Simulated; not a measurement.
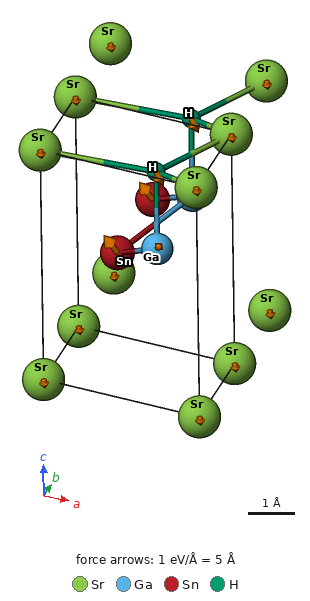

A changed version of crystalline SrGaSnH (set up in P3m1), with the computed forces as orange arrows. Besides, the cell is strained by −2.0 % roughly along [3 2 2] and +1.0 % across it (volume 0.0 %). Style: ball-and-stick. Shown: the cell of the calculation, repeated 1 × 2 × 1 with one cell outlined, slightly off an axis.

Level of theory: DFT, LDA, PAW with the program's default frozen-core files, scalar-relativistic. (plane-wave cutoff 420 eV; k-point mesh 7 × 7 × 5; occupations fermi dirac; smearing width 0.03 eV; no spin polarisation)

**Describe the distortion and the response.**

The atoms keep their fractional coordinates. No relaxation follows. The energy rises by 2.0 meV per atom. Pressure: −4.0 GPa before, −3.9 GPa after. The principal stresses (compression positive) are −2.9 GPa roughly along [1 1 1], −4.2 GPa along [1 1 −1], −4.7 GPa along [1 −1 0]. The largest force is 0.12 eV/Å, on the Sn atom, along [−2 −3 3]. Near-neighbour distances before and after: H–Sr 2.609 → 2.596 to 2.629 Å, Ga–Sn 2.701 → 2.686 to 2.717 Å. The space group (tolerance 0.01 Å) goes from P3m1 (No. 156) to P1 (No. 1).

Cost: of two timed runs behind this (inputs of 4 atoms), the shorter took 15 s of wall time and the longer 33 s, on one thread of Intel Xeon 6975P-C (Granite Rapids). Launch command: `dft run input.yaml --threads 1 --pin off --max-ram 4096MiB --backend cpu --events-out ev --progress --plain --runs-dir out`. The hosts were shared, so the times are rough. The program was a development build.
